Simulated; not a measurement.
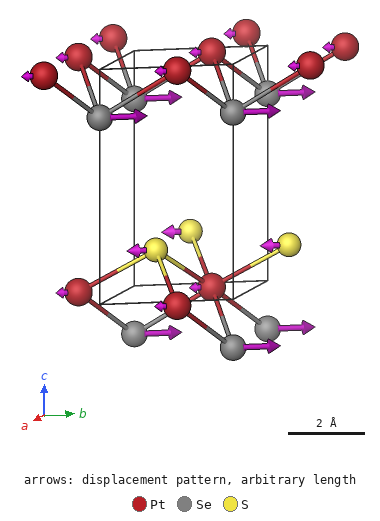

One vibrational mode of crystalline PtSeS at the zone centre. The purple arrows are the displacements of the atoms (eigenvector over the root of the mass), of arbitrary overall length and sign. The picture is a ball-and-stick view of the cell of the calculation, seen slightly off an axis.

Level of theory: DFT PBE, scalar-relativistic, plane waves, PAW. Set-up: plane-wave cutoff 420 eV; k-point mesh 12 × 12 × 4; occupations fixed; no spin polarisation.

Frequencies are those without the non-analytic (LO–TO) term.

### What mode is this, and where does it lie in the spectrum?

This is the E mode (doubly degenerate; one member of the set is drawn) at 200 cm⁻¹, the lowest optical level, infrared- and Raman-active by symmetry. The Se sublattice moves against the S and Pt sublattices, along b; the kinetic energy is shared as Se 74 %, Pt 18 %, S 8 %. Its infrared intensity is 0.34 (D/Å)²/amu for the set.

The PBE phonon run behind this took 6.3 min of wall time on one thread of Intel Xeon 6975P-C (Granite Rapids), with a peak memory of 1.3 GiB. The host was shared with other jobs. The program was a development build.
